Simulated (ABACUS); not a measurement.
Geometry relaxation, with input and output: CdSnAs2 (part 1 of 4)

CdSnAs2 (I-42d, 8 atoms in the cell), computed with Kohn-Sham DFT of a periodic cell, PBEsol, GBRV ultrasoft 1.5 PBE, no spin polarisation (ABACUS 3.10.1).

The structure derives from a Materials Project entry.

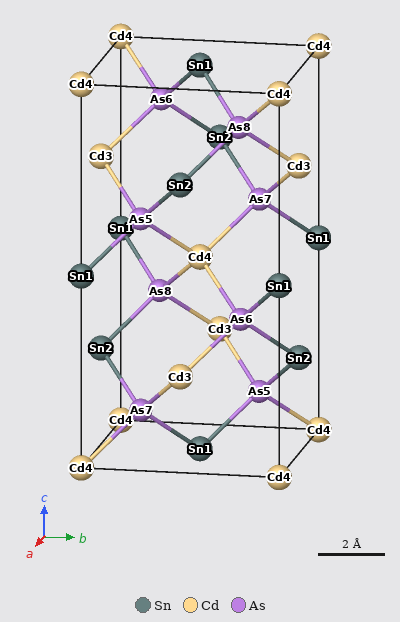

Fig. 1: The input geometry (ball-and-stick view of the cell 2 times as large as that of the calculation, set on its symmetry axes, seen slightly off an axis; atoms are numbered from 1 in the order of the input). An atom can appear more than once, as a periodic image. Near neighbours in the periodic cell (some may lie outside the picture): Sn has 4 As at 2.63 Å; Cd has 4 As at 2.66 Å; As has 2 Cd at 2.66 Å and 2 Sn at 2.63 Å.

The input:
```
INPUT_PARAMETERS
suffix              CdSnAs2
calculation         cell-relax
basis_type          pw
pseudo_dir          ./
symmetry            1
dft_functional      pbesol
ecutwfc             40
pseudo_rcut         10
nspin               1
nbands              44
ks_solver           dav
smearing_method     fd
smearing_sigma      0.00367493
scf_thr             1e-08
scf_nmax            100
mixing_type         broyden
mixing_beta         0.7
cal_force           1
cal_stress          1
ecutrho             320
relax_nmax          60
force_thr_ev        0.005
relax_method        cg
out_stru            1
stress_thr          0.2
fixed_axes          shape
kpar                4
```

File STRU:
```
ATOMIC_SPECIES
Sn 118.7100 sn_pbe_v1.4.uspp.F.UPF
Cd 112.4140 cd_pbe_v1.uspp.F.UPF
As 74.9216 as_pbe_v1.uspp.F.UPF

LATTICE_CONSTANT
1.8897261246

LATTICE_VECTORS
-3.0730450726 3.0730450726 6.0211645280
3.0730450726 -3.0730450726 6.0211645280
3.0730450726 3.0730450726 -6.0211645280

ATOMIC_POSITIONS
Direct

Sn
0.0
2
0.5000000000 0.5000000000 0.0000000000 1 1 1
0.2500000000 0.7500000000 0.5000000000 1 1 1

Cd
0.0
2
0.7500000000 0.2500000000 0.5000000000 1 1 1
0.0000000000 0.0000000000 0.0000000000 1 1 1

As
0.0
4
0.8750000000 0.3796414100 0.0046414100 1 1 1
0.1296414100 0.1250000000 0.5046414100 1 1 1
0.3750000000 0.8703585900 0.9953585900 1 1 1
0.6203585900 0.6250000000 0.4953585900 1 1 1
```

File KPT:
```
K_POINTS
0
Gamma
5 5 5 0 0 0
```

Launch command:
```bash
OMP_NUM_THREADS=1 mpirun -np 4 abacus > log
```

What the program printed:
```
ABACUS v3.10.1

               Atomic-orbital Based Ab-initio Computation at UStc

 ------------------------------------------------------------------------------------

 READING GENERAL INFORMATION
                           global_out_dir = OUT.CdSnAs2/
                           global_in_card = INPUT
                               pseudo_dir = ./
                              orbital_dir =
                                    DSIZE = 4
                                    GSIZE = 1

 READING UNITCELL INFORMATION
                                    ntype = 3
                  lattice constant (Bohr) = 1.88973
              lattice constant (Angstrom) = 1

 READING ATOM TYPE 1
                               atom label = Sn
                      L=0, number of zeta = 1
                      L=1, number of zeta = 1
                      L=2, number of zeta = 1
             number of atom for this type = 2

 READING ATOM TYPE 2
                               atom label = Cd
                      L=0, number of zeta = 1
                      L=1, number of zeta = 1
                      L=2, number of zeta = 1
             number of atom for this type = 2

 READING ATOM TYPE 3
                               atom label = As
                      L=0, number of zeta = 1
                      L=1, number of zeta = 1
                      L=2, number of zeta = 1
             number of atom for this type = 4

                        TOTAL ATOM NUMBER = 8
DIRECT COORDINATES
    atom                   x                   y                   z     mag                  vx                  vy                  vz
taud_Sn1            0.5000000000        0.5000000000        0.0000000000  0.0000        0.0000000000        0.0000000000        0.0000000000
taud_Sn2            0.2500000000        0.7500000000        0.5000000000  0.0000        0.0000000000        0.0000000000        0.0000000000
taud_Cd1            0.7500000000        0.2500000000        0.5000000000  0.0000        0.0000000000        0.0000000000        0.0000000000
taud_Cd2            0.0000000000        0.0000000000        0.0000000000  0.0000        0.0000000000        0.0000000000        0.0000000000
taud_As1            0.8750000000        0.3796414100        0.0046414100  0.0000        0.0000000000        0.0000000000        0.0000000000
taud_As2            0.1296414100        0.1250000000        0.5046414100  0.0000        0.0000000000        0.0000000000        0.0000000000
taud_As3            0.3750000000        0.8703585900        0.9953585900  0.0000        0.0000000000        0.0000000000        0.0000000000
taud_As4            0.6203585900        0.6250000000        0.4953585900  0.0000        0.0000000000        0.0000000000        0.0000000000

                          Volume (Bohr^3) = 1534.88
                             Volume (A^3) = 227.446

 Lattice vectors: (Cartesian coordinate: in unit of a_0)
             -3.07305            +3.07305            +6.02116
             +3.07305            -3.07305            +6.02116
             +3.07305            +3.07305            -6.02116
 Reciprocal vectors: (Cartesian coordinate: in unit of 2 pi/a_0)
                   +0           +0.162705          +0.0830404
            +0.162705                  +0          +0.0830404
            +0.162705           +0.162705                  +0
 The esolver type has been set to : ksdft_pw

                PAO radial cut off (Bohr) = 10

 Read in pseudopotential file is sn_pbe_v1.4.uspp.F.UPF
                     pseudopotential type = US
          exchange-correlation functional = PBE
                 nonlocal core correction = 1
                        valence electrons = 14
                                     lmax = 2
                           number of zeta = 3
                     number of projectors = 6
                           L of projector = 0
                           L of projector = 0
                           L of projector = 1
                           L of projector = 1
                           L of projector = 2
                           L of projector = 2
 XC functional updated to : pbesol
          exchange-correlation functional = PBESOL
                PAO radial cut off (Bohr) = 10

 Read in pseudopotential file is cd_pbe_v1.uspp.F.UPF
                     pseudopotential type = US
          exchange-correlation functional = PBE
                 nonlocal core correction = 1
                        valence electrons = 12
                                     lmax = 2
                           number of zeta = 3
                     number of projectors = 6
                           L of projector = 0
                           L of projector = 0
                           L of projector = 1
                           L of projector = 1
                           L of projector = 2
                           L of projector = 2
 XC functional updated to : pbesol
          exchange-correlation functional = PBESOL
                PAO radial cut off (Bohr) = 10

 Read in pseudopotential file is as_pbe_v1.uspp.F.UPF
                     pseudopotential type = US
          exchange-correlation functional = PBE
                 nonlocal core correction = 1
                        valence electrons = 5
                                     lmax = 2
                           number of zeta = 2
                     number of projectors = 6
                           L of projector = 0
                           L of projector = 0
                           L of projector = 1
                           L of projector = 1
                           L of projector = 2
                           L of projector = 2
 XC functional updated to : pbesol
          exchange-correlation functional = PBESOL
     initial pseudo atomic orbital number = 52

 SETUP THE ELECTRONS NUMBER
            electron number of element Sn = 14
      total electron number of element Sn = 28
            electron number of element Cd = 12
      total electron number of element Cd = 24
            electron number of element As = 5
      total electron number of element As = 20
            AUTOSET number of electrons:  = 72
                           occupied bands = 36
                                   NBANDS = 44
                                   NLOCAL = 72

%%%%%%%%%%%%%%%%%%%%%%%%%%%%%%%%%%%%%%%%%%%%%%%%%%%%%%%%%%%%%%%%%%%%%%%%%%%%%%%%%%%%%%%%%%%%%%%%%%%%%%%%%%
 Warning: the number of valence electrons in pseudopotential > 4 for Sn: [Kr] 4d10 5s2 5p2
 Pseudopotentials with additional electrons can yield (more) accurate outcomes, but may be less efficient.
 If you're confident that your chosen pseudopotential is appropriate, you can safely ignore this warning.
%%%%%%%%%%%%%%%%%%%%%%%%%%%%%%%%%%%%%%%%%%%%%%%%%%%%%%%%%%%%%%%%%%%%%%%%%%%%%%%%%%%%%%%%%%%%%%%%%%%%%%%%%%

 SETUP THE PLANE WAVE BASIS
 energy cutoff for charge/potential (unit:Ry) = 160
            fft grid for charge/potential = [ 60, 60, 60 ]
                        fft grid division = [ 1, 1, 1 ]
        big fft grid for charge/potential = [ 80, 80, 80 ]
                                     nbxx = 512000
                                     nrxx = 216000

 SETUP PLANE WAVES FOR CHARGE/POTENTIAL
                    number of plane waves = 52537
                         number of sticks = 2381

 PARALLEL PW FOR CHARGE/POTENTIAL
     PROC   COLUMNS(POT)             PW
        1           2381          52537
 --------------- sum -------------------
        1           2381          52537
                            number of |g| = 3087
                                  max |g| = 14.472
                                  min |g| = 0

 energy cutoff for dense charge/potential (unit:Ry) = 320
      fft grid for dense charge/potential = [ 80, 80, 80 ]
                                     nrxx = 512000

 SETUP PLANE WAVES FOR dense CHARGE/POTENTIAL
                    number of plane waves = 148389
                         number of sticks = 4739

 PARALLEL PW FOR dense CHARGE/POTENTIAL
     PROC   COLUMNS(POT)             PW
        1           4739         148389
 --------------- sum -------------------
        1           4739         148389
                            number of |g| = 8077
                                  max |g| = 28.9418
                                  min |g| = 0

----------- Double Check Mixing Parameters Begin ------------
mixing_type: broyden
mixing_beta: 0.7
mixing_gg0: 1
mixing_gg0_min: 0.1
mixing_ndim: 8
----------- Double Check Mixing Parameters End ------------

 LATTICE VECTORS: (CARTESIAN COORDINATE: IN UNIT OF A0)
             -3.07305            +3.07305            +6.02116
             +3.07305            -3.07305            +6.02116
             +3.07305            +3.07305            -6.02116
                       right hand lattice = 1
                                   NORM_A = 7.42574
                                   NORM_B = 7.42574
                                   NORM_C = 7.42574
                           ALPHA (DEGREE) = 131.108
                           BETA  (DEGREE) = 131.108
                           GAMMA (DEGREE) = 71.6418

 The lattice vectors have been changed (STRU_SIMPLE.cif)

(for optimal symmetric configuration:)
                             BRAVAIS TYPE = 6
                     BRAVAIS LATTICE NAME = 06. Tetrogonal I (body-centered)
                                    ibrav = 6
                                    IBRAV = 6
                                  BRAVAIS = BODY CENTERED TETROGONAL CELL
                       LATTICE CONSTANT A = 6.14609
                                C/A RATIO = 1.95935
Original cell was already a primitive cell.
                        ROTATION MATRICES = 16
              PURE POINT GROUP OPERATIONS = 4
                   SPACE GROUP OPERATIONS = 8
                                       C2 = 1
                                       C3 = 0
                                       C4 = 0
                                       C6 = 0
                                       S1 = 0
                                       S3 = 0
                                       S4 = 2
                                       S6 = 0
                              POINT GROUP = S_4
                                       C2 = 3
                                       C3 = 0
                                       C4 = 0
                                       C6 = 0
                                       S1 = 2
                                       S3 = 0
                                       S4 = 2
                                       S6 = 0
               POINT GROUP IN SPACE GROUP = D_2d

 SETUP K-POINTS
                                    nspin = 1
                   Input type of k points = Monkhorst-Pack(Gamma)
                                   nkstot = 125
                       right hand lattice = 1
(for reciprocal lattice: )
                             BRAVAIS TYPE = 6
                     BRAVAIS LATTICE NAME = 06. Tetrogonal I (body-centered)
                                    ibrav = 6
                       right hand lattice = 1
(for k-lattice: )
                             BRAVAIS TYPE = 6
                     BRAVAIS LATTICE NAME = 06. Tetrogonal I (body-centered)
                                    ibrav = 6
                       right hand lattice = 1
                        ROTATION MATRICES = 16
                               nkstot_ibz = 18
K-POINTS REDUCTION ACCORDING TO SYMMETRY
     IBZ    DIRECT_X    DIRECT_Y    DIRECT_Z  WEIGHT  ibz2bz
       1  0.00000000  0.00000000  0.00000000  0.0080       0
       2 -0.20000000  0.00000000  0.20000000  0.0640       1
       3 -0.40000000  0.00000000  0.40000000  0.0640       2
       4 -0.20000000 -0.20000000  0.40000000  0.0640       6
       5  0.40000000  0.20000000  0.40000000  0.1280       7
       6 -0.20000000  0.40000000 -0.20000000  0.1280       8
       7 -0.20000000  0.20000000  0.00000000  0.0320       9
       8  0.40000000  0.40000000  0.20000000  0.0640      12
       9 -0.40000000  0.40000000  0.00000000  0.0320      13
      10  0.40000000  0.20000000  0.20000000  0.0640      31
      11 -0.20000000  0.20000000  0.20000000  0.0320      34
      12 -0.40000000  0.40000000  0.20000000  0.0640      38
      13 -0.40000000  0.20000000  0.40000000  0.0640      39
      14  0.40000000  0.40000000  0.40000000  0.0640      43
      15  0.40000000  0.20000000 -0.40000000  0.0640      44
      16  0.20000000  0.20000000 -0.20000000  0.0160      49
      17 -0.40000000  0.40000000  0.40000000  0.0320      63
      18  0.40000000  0.40000000 -0.40000000  0.0160      68

                               nkstot now = 18
[... K-POINTS DIRECT COORDINATES: 18 rows ...]

           k-point number in this process = 5
       minimum distributed K point number = 4
[... stars of the k points ...]

[... K-POINTS CARTESIAN COORDINATES: 5 rows ...]

[... K-POINTS DIRECT COORDINATES: 5 rows ...]

 SETUP PLANE WAVES FOR WAVE FUNCTIONS
     energy cutoff for wavefunc (unit:Ry) = 40
              fft grid for wave functions = [ 60, 60, 60 ]
                    number of plane waves = 8509
                         number of sticks = 703

 PARALLEL PW FOR WAVE FUNCTIONS
     PROC   COLUMNS(POT)             PW
        1            703           8509
 --------------- sum -------------------
        1            703           8509

 SETUP NONLOCAL PSEUDOPOTENTIALS IN PLANE WAVE BASIS
 Sn non-local projectors:
 projector 1 L=0
 projector 2 L=0
 projector 3 L=1
 projector 4 L=1
 projector 5 L=2
 projector 6 L=2
 Cd non-local projectors:
 projector 1 L=0
 projector 2 L=0
 projector 3 L=1
 projector 4 L=1
 projector 5 L=2
 projector 6 L=2
 As non-local projectors:
 projector 1 L=0
 projector 2 L=0
 projector 3 L=1
 projector 4 L=1
 projector 5 L=2
 projector 6 L=2
      TOTAL NUMBER OF NONLOCAL PROJECTORS = 144

 Init Non-Local PseudoPotential table :
 Init Non-Local-Pseudopotential done.

                                     npwx = 6571

 Make real space PAO into reciprocal space.
       max mesh points in Pseudopotential = 769
     dq(describe PAO in reciprocal space) = 0.01
                                    max q = 1272

 number of pseudo atomic orbitals for Sn is 3
WARNING: norm of atomic wavefunction # 3 of atomic type Sn is 0.999978, renormalized

 number of pseudo atomic orbitals for Cd is 3
WARNING: norm of atomic wavefunction # 2 of atomic type Cd is 0.99999, renormalized
WARNING: norm of atomic wavefunction # 3 of atomic type Cd is 0.999009, renormalized

 number of pseudo atomic orbitals for As is 2
WARNING: norm of atomic wavefunction # 2 of atomic type As is 0.999959, renormalized

 -------------------------------------------
 STEP OF RELAXATION : 1
 -------------------------------------------
                                 init_chg = atomic

 PW ALGORITHM --------------- ION=   1  ELEC=   1--------------------------------

 Density error is 1.91967262096
                          Error Threshold = 0.01
----------------------------------------------------------
     Energy           Rydberg                 eV
----------------------------------------------------------
 E_KohnSham     -705.4478430292      -9598.1103070065
 E_Harris       -732.7685571517      -9969.8276925021
 E_Fermi        0.4614641837         6.2785423216
----------------------------------------------------------

 PW ALGORITHM --------------- ION=   1  ELEC=   2--------------------------------

 Density error is 0.399890692799
                          Error Threshold = 0.00266621197355
----------------------------------------------------------
     Energy           Rydberg                 eV
----------------------------------------------------------
 E_KohnSham     -706.1046534628      -9607.0466714100
 E_Harris       -696.7660904410      -9479.9890031813
 E_Fermi        0.4746649333         6.4581477337
----------------------------------------------------------

 PW ALGORITHM --------------- ION=   1  ELEC=   3--------------------------------

 Density error is 0.00417423966923
                          Error Threshold = 0.000555403739999
----------------------------------------------------------
     Energy           Rydberg                 eV
----------------------------------------------------------
 E_KohnSham     -706.1898462030      -9608.2057781044
 E_Harris       -706.3022403766      -9609.7349792870
 E_Fermi        0.4610009484         6.2722396823
----------------------------------------------------------

 PW ALGORITHM --------------- ION=   1  ELEC=   4--------------------------------

 Density error is 0.000428938793664
                          Error Threshold = 5.79755509616e-06
----------------------------------------------------------
     Energy           Rydberg                 eV
----------------------------------------------------------
 E_KohnSham     -706.1912651606      -9608.2250840134
 E_Harris       -706.3218652146      -9610.0019889060
 E_Fermi        0.4607046296         6.2682080579
----------------------------------------------------------
```

Cost: the PBEsol cell relaxation behind this (8 atoms in its input) took 11 min (wall time) on 4 MPI ranks of Intel Xeon Platinum 8488C (Sapphire Rapids). The host was shared with other jobs, which can slow a run.
